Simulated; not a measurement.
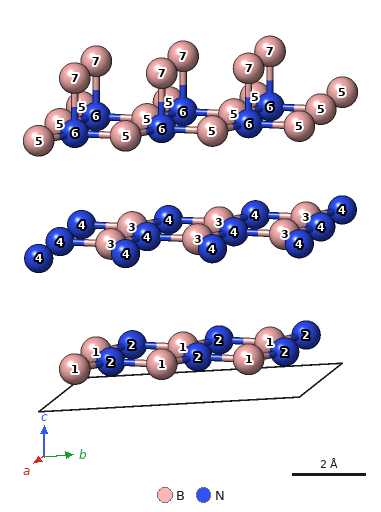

This is the input geometry for a constrained relaxation of a slab of composition B4N3 (cut from the R3m phase). The picture is a ball-and-stick view of the 2 × 3 repeat of the cell, outlined in the plane, without the vacuum, seen slightly off an axis.

Case: B put at a top N site. The slab is the (0 0 1) face of BN with B on it. 2 atoms are held fixed.

Theory: DFT PBE+D3(BJ), scalar-relativistic, plane waves, PAW.

The input:
```yaml
crystal:
  lattice:
    - [2.5061138137, 0.0, 0.0]
    - [-1.2530569069, 2.1703582275, 0.0]
    - [0.0, 0.0, 25.5926876598]
  atoms:
    - { symbol: B, position: [0.6666666667, 0.3333333333, 0.3321261179] }
    - { symbol: "N", position: [0.3333333333, 0.6666666667, 0.3322402185] }
    - { symbol: B, position: [0.3333333333, 0.6666666667, 0.4620997201] }
    - { symbol: "N", position: [0.0, 0.0, 0.4621445588] }
    - { symbol: B, position: [0.0, 0.0, 0.5919331885] }
    - { symbol: "N", position: [0.6666666667, 0.3333333333, 0.5920079078] }
    - { symbol: B, position: [0.6666666667, 0.3333333333, 0.6529628188], spin: 1.0 }
basis:
  ecutwfc: 420
kpoints:
  mp_grid: { grid: [12, 12, 1] }
hamiltonian:
  xc: pbe
  dispersion: d3bj
scf:
  occupations: { method: gaussian, width: 0.05 }
output:
  forces: true
  eigenvalues: true
  populations: true
  write_density: true
  write_potential: true
  elf: true
  volumetric_format: npy
magnetization:
  spin_polarized: true
relax:
  adjacent_minimum: "off"
  f_tol: 0.03
  max_steps: 70
  constraints: [{ sites: [0, 1] }]
efield:
  axis: 3
  dipole_correction: true
  ramp_width: 0.04
```

Launched with:
```bash
dft run input.yaml --threads 1 --pin off --max-ram 2560MiB --backend cpu --events-out ev --progress --plain --runs-dir out
```

What does the optimiser find from here?

Answer. The atom that moves furthest is B7 (0.29 Å along the normal (+c)). Largest moves by element: B 0.29 Å, N 0.10 Å. The lattice vectors keep their values. Among the contacts that change: N6–B7 1.560 → 1.952 Å. The energy falls by 0.301 eV per cell of the calculation in 10 geometry steps. The largest force component left free by the constraints goes from 2.6 to 0.021 eV/Å. The program noted that the starting moments weren't kept. The run took 4.8 min on 1 thread of Arm Neoverse V1 (shared host), peak memory 0.42 GiB.

The end point in the same view:

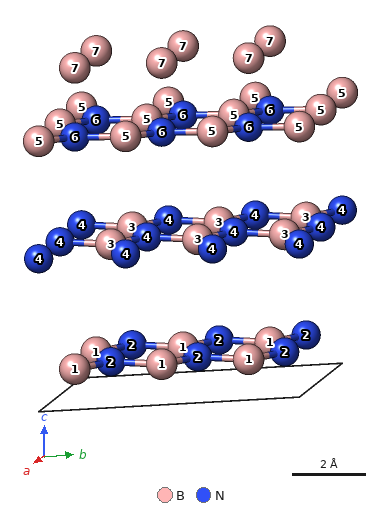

Limits of the set-up: the periodic images lie only 2.5 Å apart, so the values are limited by the cell's size.
